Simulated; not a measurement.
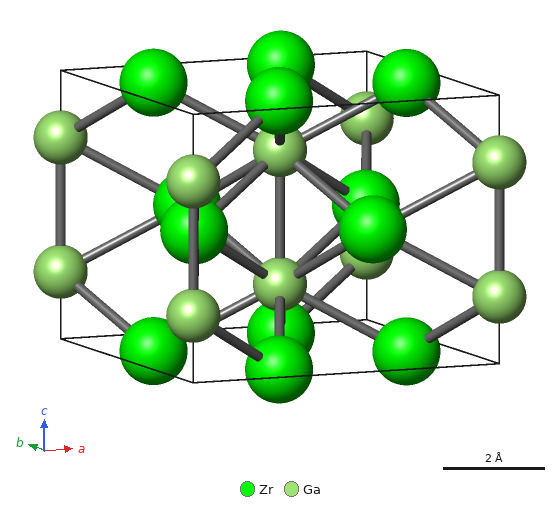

The starting point is solid Zr$_{2}$Ga (set up in I4/mcm). Style: ball-and-stick. Shown: the cell of the calculation, from a free direction.

Theory: DFT PBEsol, scalar-relativistic, plane waves, PAW. (plane-wave cutoff 420 eV; k-point mesh 6 × 6 × 8; occupations gaussian; smearing width 0.1 eV; no spin polarisation)

Now this is done to it. Biaxial strain in the a–b plane, −1.5 %, is applied. The c axis and the atoms are relaxed.

Input
```yaml
crystal:
  lattice:
    - [6.5258313868, 0.0, 0.0]
    - [0.0, 6.5258313868, 0.0]
    - [0.0, 0.0, 5.4363742089]
  atoms:
    - { symbol: Zr, position: [0.1532625634, 0.6532625634, 0.0] }
    - { symbol: Zr, position: [0.8467374366, 0.6532625634, 0.5] }
    - { symbol: Zr, position: [0.8467374366, 0.3467374366, 0.0] }
    - { symbol: Zr, position: [0.1532625634, 0.3467374366, 0.5] }
    - { symbol: Zr, position: [0.6532625634, 0.1532625634, 0.5] }
    - { symbol: Zr, position: [0.3467374366, 0.1532625634, 0.0] }
    - { symbol: Zr, position: [0.3467374366, 0.8467374366, 0.5] }
    - { symbol: Zr, position: [0.6532625634, 0.8467374366, 0.0] }
    - { symbol: Ga, position: [0.0, 0.0, 0.25] }
    - { symbol: Ga, position: [0.0, 0.0, 0.75] }
    - { symbol: Ga, position: [0.5, 0.5, 0.75] }
    - { symbol: Ga, position: [0.5, 0.5, 0.25] }
basis:
  ecutwfc: 420
kpoints:
  mp_grid: { grid: [6, 6, 8] }
hamiltonian:
  xc: pbesol
scf:
  occupations: { method: gaussian, width: 0.1 }
output:
  forces: true
  stress: true
  eigenvalues: true
relax:
  adjacent_minimum: "off"
  f_tol: 0.008
  max_steps: 40
  cell: { stress_tol: 0.015, fix: [a, b, gamma] }
```

Run as
```bash
dft run input.yaml --threads 1 --pin off --max-ram 2560MiB --backend cpu --events-out ev --progress --plain --runs-dir out
```

What is the effect?

Answer. Cell: a = b 6.625 → 6.526 Å (−1.5 %), c 5.388 → 5.467 Å (+1.5 %). Volume −1.6 %. No atom moves by more than 0.005 Å relative to the cell. Near-neighbour distances before and after: Zr–Zr 2.872 → 2.832 Å, Ga–Ga 2.694 → 2.733 Å, Ga–Zr 2.850 → 2.826 Å. The space group stays I4/mcm (No. 140). The energy rises by 5.5 meV per atom. Pressure: 0.0 GPa before, 1.8 GPa after. The principal stresses (compression positive) are 0.0 GPa along c and 2.7 GPa across it. It is metallic before and after.

Drawn alike, the variant:

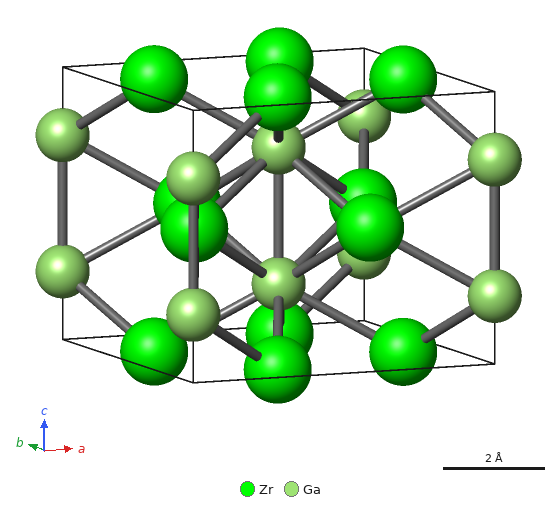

Wall time of the runs with 12 atoms in the input, where recorded: PBEsol single point, 69 s; PBEsol cell relaxation, 3.9 min. They ran on one thread of Arm Neoverse V2. This isn't a like-for-like benchmark. The hosts were shared with other jobs. The program was a development build.
